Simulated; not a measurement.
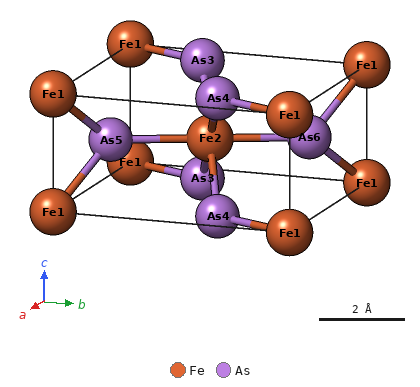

Figure 1. The starting structure (ball-and-stick view of the cell of the calculation, seen slightly off an axis; atoms are numbered from 1 in the order of the input). An atom can appear more than once, as a periodic image.

# Run report: FeAs$_{2}$, geometry relaxation (part 1 of 2)

System: FeAs$_{2}$ (6 atoms in the cell).
Method: DFT r2SCAN, scalar-relativistic, plane waves, PAW, no spin polarisation.

The structure derives from an entry of the Crystallography Open Database. It belongs to a series of runs on one base structure; here: the database's cell, atoms relaxed. Figures and captions count atoms from 1; the log counts them from 0 in places.

What the program printed
```
Warning: output.stress: scf.convergence.dr2_threshold = 1e-7 eV (the SCF's general default) is looser than the 6e-10 eV advised for a printed stress (1e-10 eV for each atom of the cell: 6). What an SCF threshold leaves in a stress goes as its square root, and in the free energy as the threshold itself, and one threshold admits the most on a small cell: of the crystals measured, under no hybrid functional and no lock of the moments, on runs that ended without the residual-converged pass, on stresses that held no estimate of that error, the worst erred by over 100 MPa in a component at 1e-7 eV an atom and by under 5 at 1e-10. Every solve of this run answers to scf.convergence.dr2_threshold, and the tensor of one is reported: a single SCF on the reported geometry and on this run's grids (its basis.xc_grid and basis.ecutrho_ratio typed), with scf.convergence.dr2_threshold at 6e-10 eV or tighter, prints it and tightens no other solve. Else set scf.convergence.dr2_threshold to 6e-10 eV or tighter. The threshold is an SCF's pass mark: one that does not reach it within its budget of iterations ends unconverged, or closes short of it on a stop that the run arms, and scf.convergence.dr2_threshold's page says what that costs each kind of run
Engine: dft, aarch64-unknown-linux-gnu
Pseudopotentials: kind: paw
Pseudopotential: Fe, paw, valence charge 16, recommended cutoff 500 eV (meta_gga), Fe.paw
Pseudopotential: As, paw, valence charge 15, recommended cutoff 500 eV (meta_gga), As.paw
Functional definition: r2SCAN
  parameter k0 = 0.174
  parameter k1 = 0.065
  parameter a1 = 4.9479
  exchange = r2scan_x(k0 = k0, k1 = k1, a1 = a1)
  correlation = r2scan_c
Crystal: 6 atoms, lattice volume = 91.458 Å³
Basis set: ecut = 500 eV, 2321 PW (Γ), exchange–correlation on 160×180×96 points (64 copies of the dense FFT grid, shifted against one another)
Bands: 56, of which v1, the nominal top of the filled ones, is band 46 counted from 1 (45 counted from 0)
Symmetry: 8 space group operations
Space group: Pnnm (ITA 58), of the structure as read, at distance tolerance 4.5e-5 Å
k-points: 140 of 576
Non-local potential: Fe, projectors of the file, l = 0: 3, l = 1: 2, l = 2: 3, l = 3: 1
Non-local potential: As, projectors of the file, l = 0: 2, l = 1: 2, l = 2: 3, l = 3: 1
PAW form: soft (Blöchl's): semilocal exchange-correlation on the pseudo side does not see the compensation charge
PAW frozen core: Fe, regenerated for the run's functional (the file was generated under x = pbe(κ = 0.804, μ = 0.2195149727645171), c = pbe(β = 0.06672455060314922))
PAW frozen core: As, regenerated for the run's functional (the file was generated under x = pbe(κ = 0.804, μ = 0.2195149727645171), c = pbe(β = 0.06672455060314922))
PAW one-centre angular grid: Fe, 590 points (default); XC on 160 Gauss nodes
PAW one-centre angular grid: As, 590 points (default); XC on 160 Gauss nodes
Initial density: superposition of atomic densities (neutral atoms: chi_scale 0, normalization atom), corrected by the library's trained network
Initial wavefunctions: pseudopotential atomic-orbital guess
Functional: x = r2scan, c = r2scan; τ floored in thin density (d = 2e-4 eV/Å³)
SCF iter   1: F=—  HF=-28430.681205 eV  |F-HF|=—  |Δ(HF+E_count)|=         —  Δρ=9.02e-3  dr2=2.51e-2  dr2_τ=1.21e-1  ethr=1.77e-3  ⟨swp⟩=6.2  Hψ=26595  notcnv=0  defer=8
preconditioner: auto → Resta (q_TF=auto, 2.731 Å⁻¹)  ε∞=8.5  [insulator: Δε(μ)=0.535 eV  Ē_g=8.502 eV  σ=0.020 eV  W_gap=1.00  n_scr=38 (ndim 8)  ℏωp=23.3 eV  f_vac=0.000  D(μ)=0.00/eV (n_scr^D=0)  ε∞_Penn≈8.5]
SCF iter   2: F=—  HF=-28430.893802 eV  |F-HF|=—  |Δ(HF+E_count)|=   2.13e-1  Δρ=1.20e-2  dr2=1.06e-1  dr2_τ=1.19e-3  ethr=2.73e-5  ⟨swp⟩=3.0  Hψ=17570  notcnv=0  defer=323
SCF iter   3: F=—  HF=-28430.894164 eV  |F-HF|=—  |Δ(HF+E_count)|=   3.62e-4  Δρ=8.83e-3  dr2=5.53e-2  dr2_τ=7.60e-4  ethr=2.73e-5  ⟨swp⟩=3.0  Hψ=15760  notcnv=0  defer=323
SCF iter   4: F=—  HF=-28430.891686 eV  |F-HF|=—  |Δ(HF+E_count)|=   2.48e-3  Δρ=2.63e-3  dr2=3.36e-3  dr2_τ=1.52e-4  ethr=2.73e-5  ⟨swp⟩=2.0  Hψ=9876  notcnv=0  defer=323
SCF iter   5: F=—  HF=-28430.892630 eV  |F-HF|=—  |Δ(HF+E_count)|=   9.44e-4  Δρ=8.52e-4  dr2=6.48e-4  dr2_τ=1.12e-5  ethr=3.65e-6  ⟨swp⟩=2.5  Hψ=11868  notcnv=0  defer=323
SCF iter   6: F=—  HF=-28430.892730 eV  |F-HF|=—  |Δ(HF+E_count)|=   1.00e-4  Δρ=2.38e-4  dr2=2.72e-5  dr2_τ=9.19e-7  ethr=7.04e-7  ⟨swp⟩=2.0  Hψ=9518  notcnv=0  defer=323
SCF iter   7: F=—  HF=-28430.892728 eV  |F-HF|=—  |Δ(HF+E_count)|=   1.42e-6  Δρ=1.70e-4  dr2=2.92e-5  dr2_τ=1.59e-7  ethr=2.96e-8  ⟨swp⟩=2.0  Hψ=13955  notcnv=0  defer=323
SCF iter   8: F=—  HF=-28430.892728 eV  |F-HF|=—  |Δ(HF+E_count)|=   9.71e-7  Δρ=7.22e-5  dr2=5.40e-6  dr2_τ=5.71e-8  ethr=2.96e-8  ⟨swp⟩=1.0  Hψ=7522  notcnv=0  defer=323
SCF iter   9: F=-28430.892727 eV  HF=-28430.892727 eV  |F-HF|=2.90e-8  |Δ(HF+E_count)|=   2.89e-7  Δρ=1.33e-5  dr2=1.16e-7  dr2_τ=1.85e-9  ethr=2.72e-9  ⟨swp⟩=13.4  Hψ=55611  notcnv=0
SCF 1 converged in 9 iterations: F = -28430.892727 eV  dr2 = 1.16e-7
  Residual-converged pass: ⟨swp⟩=1.0  Hψ=8404  notcnv=0  max |occ|·‖R‖ = 7.0e-9 eV (tolerance 1.0e-8 eV)  dr2=1.16e-7  dr2_τ=1.85e-9  dr2_onsite=2.09e-8  max |Δocc| = 4.2e-89
  greatest PAW one-centre occupation: 1.001 electrons in one spin orbital (limit 2), on the Fe atom at site 1 (counted from 0), in its partial waves of l = 1
relax step   1: F+E_penalty+E_count = -28430.89272720 eV  Δ(F+E_penalty+E_count) = +0.000e0 eV  max|allowed force component| = 2.286e-1 eV/Å  Δτ_max = 0.0000 Å  (9 SCF iters, dr2 threshold 2.50e-6 eV, accepted)
Initial density: handed on by an earlier stage of this run
Initial wavefunctions: those handed on with the density
iter 1 solved again at ethr=3.10e-7 eV; its pass at ethr=3.10e-3 eV (dr2=2.85e-4 eV) is discarded
SCF iter   1: F=—  HF=-28430.898882 eV  |F-HF|=—  |Δ(HF+E_count)|=         —  Δρ=9.56e-4  dr2=2.80e-4  dr2_τ=9.14e-4  ethr=3.10e-7  ⟨swp⟩=2.0  Hψ=22764  notcnv=0  defer=306
preconditioner: auto → Resta (q_TF=auto, 2.731 Å⁻¹)  ε∞=8.5  [insulator: Δε(μ)=0.520 eV  Ē_g=8.485 eV  σ=0.020 eV  W_gap=1.00  n_scr=38 (ndim 8)  ℏωp=23.3 eV  f_vac=0.000  D(μ)=0.00/eV (n_scr^D=0)  ε∞_Penn≈8.5]
SCF iter   2: F=—  HF=-28430.899740 eV  |F-HF|=—  |Δ(HF+E_count)|=   8.58e-4  Δρ=5.86e-4  dr2=1.24e-4  dr2_τ=5.22e-6  ethr=3.04e-7  ⟨swp⟩=2.0  Hψ=10018  notcnv=0  defer=306
SCF iter   3: F=—  HF=-28430.899824 eV  |F-HF|=—  |Δ(HF+E_count)|=   8.46e-5  Δρ=6.45e-4  dr2=3.40e-4  dr2_τ=3.50e-6  ethr=1.35e-7  ⟨swp⟩=2.0  Hψ=13411  notcnv=0  defer=306  recentre
SCF iter   4: F=—  HF=-28430.899792 eV  |F-HF|=—  |Δ(HF+E_count)|=   3.21e-5  Δρ=1.17e-4  dr2=1.11e-5  dr2_τ=2.52e-7  ethr=1.35e-7  ⟨swp⟩=2.0  Hψ=9168  notcnv=0  defer=306
SCF iter   5: F=-28430.899793 eV  HF=-28430.899793 eV  |F-HF|=2.12e-7  |Δ(HF+E_count)|=   4.86e-7  Δρ=2.80e-5  dr2=5.34e-7  dr2_τ=2.34e-8  ethr=3.55e-9  ⟨swp⟩=13.2  Hψ=54757  notcnv=0
SCF 2 converged in 5 iterations: F = -28430.899793 eV  dr2 = 5.34e-7
  greatest PAW one-centre occupation: 1.001 electrons in one spin orbital (limit 2), on the Fe atom at site 0 (counted from 0), in its partial waves of l = 1
relax step   2: F+E_penalty+E_count = -28430.89979279 eV  Δ(F+E_penalty+E_count) = -7.066e-3 eV  max|allowed force component| = 6.218e-2 eV/Å  Δτ_max = 0.0112 Å  (5 SCF iters, dr2 threshold 3.27e-6 eV, accepted)
SCF iter   1: F=—  HF=-28430.900368 eV  |F-HF|=—  |Δ(HF+E_count)|=         —  Δρ=4.34e-4  dr2=6.30e-5  dr2_τ=1.73e-4  ethr=5.87e-7  ⟨swp⟩=3.0  Hψ=19102  notcnv=0  defer=305
preconditioner: auto → Resta (q_TF=auto, 2.731 Å⁻¹)  ε∞=8.5  [insulator: Δε(μ)=0.500 eV  Ē_g=8.486 eV  σ=0.020 eV  W_gap=1.00  n_scr=38 (ndim 8)  ℏωp=23.3 eV  f_vac=0.000  D(μ)=0.00/eV (n_scr^D=0)  ε∞_Penn≈8.5]
SCF iter   2: F=—  HF=-28430.900507 eV  |F-HF|=—  |Δ(HF+E_count)|=   1.38e-4  Δρ=2.59e-4  dr2=2.64e-5  dr2_τ=1.13e-6  ethr=6.85e-8  ⟨swp⟩=2.0  Hψ=11435  notcnv=0  defer=305
SCF iter   3: F=—  HF=-28430.900517 eV  |F-HF|=—  |Δ(HF+E_count)|=   1.08e-5  Δρ=1.04e-4  dr2=8.18e-6  dr2_τ=1.17e-7  ethr=2.87e-8  ⟨swp⟩=2.0  Hψ=9751  notcnv=0  defer=305
SCF iter   4: F=—  HF=-28430.900518 eV  |F-HF|=—  |Δ(HF+E_count)|=   9.81e-7  Δρ=1.25e-4  dr2=1.37e-5  dr2_τ=1.43e-7  ethr=8.89e-9  ⟨swp⟩=2.0  Hψ=13691  notcnv=0  defer=305
SCF iter   5: F=—  HF=-28430.900517 eV  |F-HF|=—  |Δ(HF+E_count)|=   1.12e-6  Δρ=3.05e-5  dr2=8.25e-7  dr2_τ=1.40e-8  ethr=8.89e-9  ⟨swp⟩=2.0  Hψ=8359  notcnv=0  defer=305
SCF iter   6: F=-28430.900517 eV  HF=-28430.900517 eV  |F-HF|=2.96e-9  |Δ(HF+E_count)|=  1.89e-10  Δρ=3.64e-6  dr2=1.10e-8  dr2_τ=3.42e-10  ethr=2.63e-10  ⟨swp⟩=11.5  Hψ=51960  notcnv=0
SCF 3 converged in 6 iterations: F = -28430.900517 eV  dr2 = 1.10e-8
relax step   3: F+E_penalty+E_count = -28430.90051717 eV  Δ(F+E_penalty+E_count) = -7.244e-4 eV  max|allowed force component| = 1.833e-3 eV/Å  Δτ_max = 0.0049 Å  (6 SCF iters, dr2 threshold 2.42e-7 eV, accepted)
iter 1 solved again at ethr=1.19e-11 eV; its pass at ethr=3.10e-3 eV (dr2=1.10e-8 eV) is discarded
SCF iter   1: F=—  HF=-28430.900517 eV  |F-HF|=—  |Δ(HF+E_count)|=         —  Δρ=3.64e-6  dr2=1.10e-8  dr2_τ=3.42e-10  ethr=1.19e-11  ⟨swp⟩=1.0  Hψ=19320  notcnv=0
preconditioner: auto → Resta (q_TF=auto, 2.731 Å⁻¹)  ε∞=8.5  [insulator: Δε(μ)=0.499 eV  Ē_g=8.486 eV  σ=0.020 eV  W_gap=1.00  n_scr=38 (ndim 8)  ℏωp=23.3 eV  f_vac=0.000  D(μ)=0.00/eV (n_scr^D=0)  ε∞_Penn≈8.5]
SCF iter   2: F=-28430.900517 eV  HF=-28430.900517 eV  |F-HF|=1.28e-9  |Δ(HF+E_count)|=   3.67e-9  Δρ=3.35e-6  dr2=8.31e-9  dr2_τ=1.36e-10  ethr=1.19e-11  ⟨swp⟩=6.8  Hψ=40345  notcnv=0
SCF 4 converged in 2 iterations: F = -28430.900517 eV  dr2 = 8.31e-9
relax step   4: F+E_penalty+E_count = -28430.90051717 eV  Δ(F+E_penalty+E_count) = +5.712e-10 eV  max|allowed force component| = 1.831e-3 eV/Å  Δτ_max = 0.0000 Å  (2 SCF iters, accepted)
iter 1 solved again at ethr=9.03e-12 eV; its pass at ethr=3.10e-3 eV (dr2=8.31e-9 eV) is discarded
SCF iter   1: F=—  HF=-28430.900517 eV  |F-HF|=—  |Δ(HF+E_count)|=         —  Δρ=3.35e-6  dr2=8.31e-9  dr2_τ=1.36e-10  ethr=9.03e-12  ⟨swp⟩=1.0  Hψ=22116  notcnv=0
SCF iter   2: F=-28430.900517 eV  HF=-28430.900517 eV  |F-HF|=1.11e-8  |Δ(HF+E_count)|=   2.56e-9  Δρ=3.90e-6  dr2=1.43e-8  dr2_τ=1.32e-10  ethr=9.03e-12  ⟨swp⟩=7.0  Hψ=39004  notcnv=0
SCF 5 converged in 2 iterations: F = -28430.900517 eV  dr2 = 1.43e-8
```

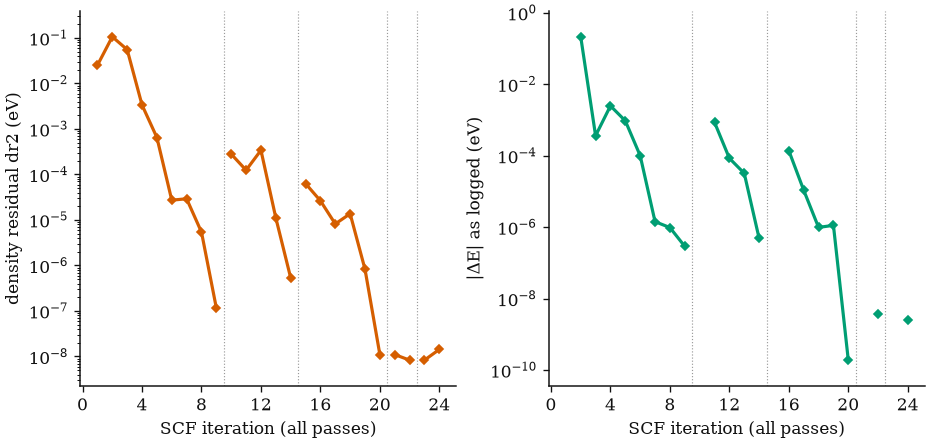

Figure 2. Convergence of the self-consistent field: density residual dr2 and size of the energy change against the SCF iteration. Dotted lines part the SCF passes that the log prints in full.

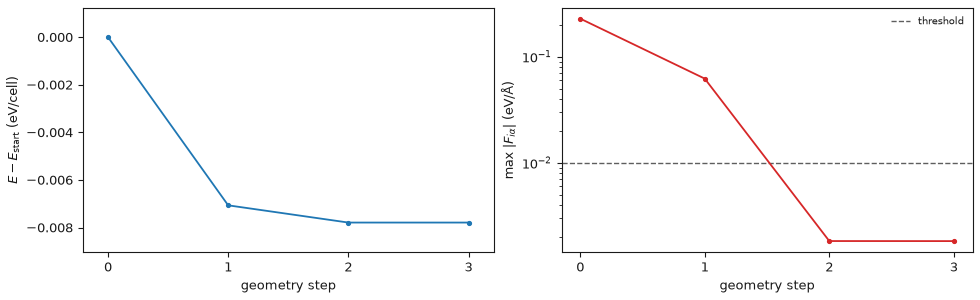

Figure 3. Progress of the relaxation, step by step (the first geometry is step 0 here and step 1 in the log).

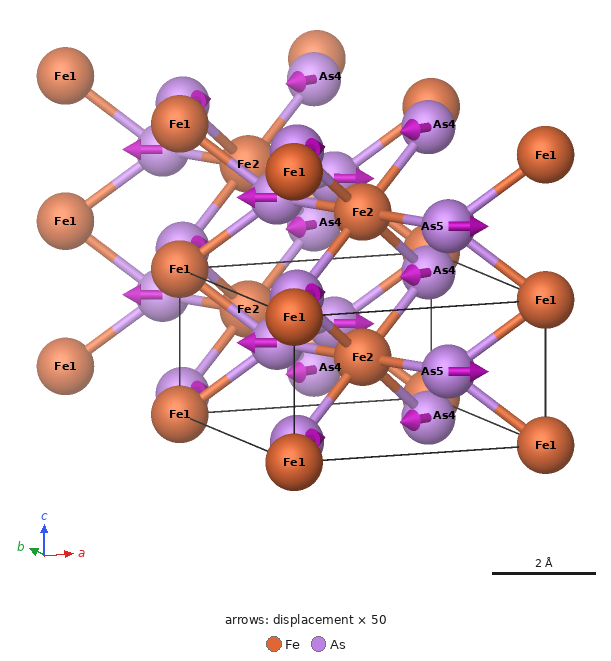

Figure 4. The starting structure with the displacements as pink arrows, magnified 50 times (ball-and-stick view of the cell of the calculation, repeated 1 × 2 × 2, seen slightly off an axis). The energy falls by 7.8 meV per cell of the calculation in 3 geometry steps. Largest force component: 0.23 eV/Å at the start, 0.0018 eV/Å at the end. The largest moves, 0.016 Å, are those of As3, As4, As5 and As6. Fe stays in place. The cell stays as it was. Among the contacts that change: As3–As4 2.491 → 2.505 Å, Fe1–As5 2.387 → 2.375 Å, Fe1–As3 2.362 → 2.374 Å. The space group stays Pnnm (No. 58). (Atoms are counted from 1 in the order of the input.)

```
SCF converged after 2 iterations
Free energy (F): -28430.900517 eV
Harris-Foulkes:  -28430.900517 eV  (|F-HF|=1.11e-8)
Internal energy: -28430.900517 eV  (E = F + TS)
E sigma→0 (E₀):  -28430.900517 eV
Fermi energy:    14.557375 eV
```

The r2SCAN relaxation behind this (6 atoms in its input) took 4.1 min of wall time on 2 threads of Arm Neoverse V1, with a peak memory of 1.3 GiB. The command was `dft run input.yaml --threads 2 --pin off --max-ram 5120MiB --backend cpu --events-out ev --progress --plain --runs-dir out`. The host was shared, so the time is rough. The program was a development build.
